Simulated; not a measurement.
```
Cu Se
1.0
     3.77458    0.00000    0.00000
     0.00000    3.77458    0.00000
     0.00000    0.00000    5.43834
Cu Se
2 2
Direct
  0.00000 0.00000 0.00000
  0.50000 0.50000 0.00000
  0.50000 0.00000 0.72300
  0.00000 0.50000 0.27700
```

Space group P4/nmm; the calculation finds a residual pressure of about −2 GPa at this fixed cell. The cell comes from a database of computed structures, not from a measurement.

The calculation used DFT PBEsol, scalar-relativistic, plane waves, PAW.

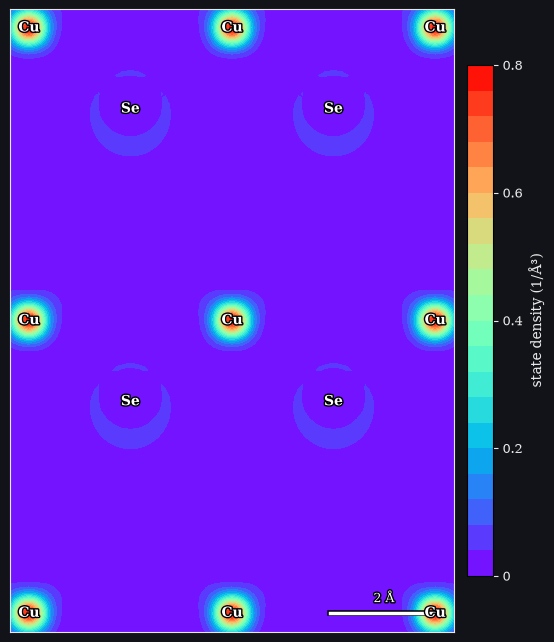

CuSe. Density of the Kohn–Sham states from −0.25 to +0.25 eV about the Fermi level (the states at the Fermi level), scaled to one electron a cell: a map on the (100) plane of the conventional cell.

In a PAW calculation such maps are meaningful between the atoms, not at the nuclei.

What is the character of these states?

Projected on a minimal set of atomic orbitals (Löwdin), they are Se 4p (70 %) and Cu 3d (30 %). In space (atomic cells sized by Bader volumes) the density divides as Se about 55 % and Cu about 45 %. It nearly vanishes midway along the shortest Cu–Cu contact. Little of the density lies between the atoms' surroundings.

Run time: 10 s on 1 thread of Arm Neoverse V2, on a shared host, peak memory 0.45 GiB.
